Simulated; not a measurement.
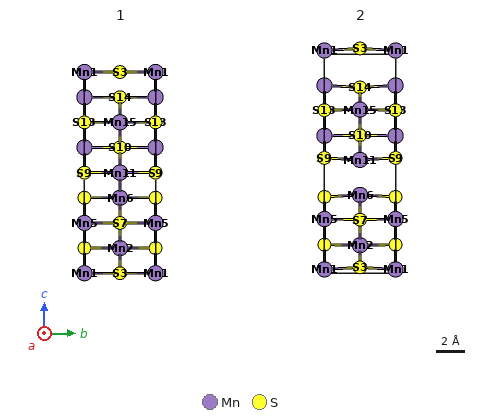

Two geometries of an interface cell of composition MnS, drawn at one scale. One is the start of a relaxation, the other its converged end. Style: ball-and-stick. Shown: the cell of the calculation, along the a axis.

The calculation used DFT PBE, scalar-relativistic, plane waves, PAW. Set-up: plane-wave cutoff 420 eV; k-point mesh 10 × 8 × 3; occupations gaussian; smearing width 0.1 eV; collinear spin; cell relaxed at fixed a, b, alpha, beta, gamma; force threshold 0.02 eV/Å; at most 45 steps.

Which geometry has the lower energy?

Structure 2 is the relaxed one. Case: antiphase boundary on (1 1 0), species swapped. The energy falls by 2.333 eV per cell of the calculation in 7 accepted moves (9 points after the start). The largest force component goes from 2.4 to 0.0045 eV/Å. The pressure goes from −2.96 to −2.87 GPa. At 2 points the geometry stayed and the basis and grid were re-selected for the new cell (energy shift of 9.0 meV per cell of the calculation at most each time). The largest moves relative to the cell, 0.42 Å, are those of S atoms. By element the largest moves are S 0.42 Å, Mn 0.27 Å. Cell: a unchanged at 3.603 Å, b unchanged at 5.095 Å, c 14.411 → 15.684 Å (+8.8 %). Volume +8.8 %. Some distances before and after: S–S 2.548 → 3.324 Å, Mn–Mn 2.548 → 3.086 Å, Mn–S 2.548 → 2.399 Å, Mn–S 2.548 → 2.574 Å. Among the angles between lasting bonds that change: S–Mn–S 90.0° → 97.4°, Mn–S–Mn 90.0° → 97.4°, S–Mn–S 180.0° → 173.5°. The run took 17 min on 2 threads of AMD EPYC 9R14 (Zen 4), on a shared host, peak memory 2.6 GiB.
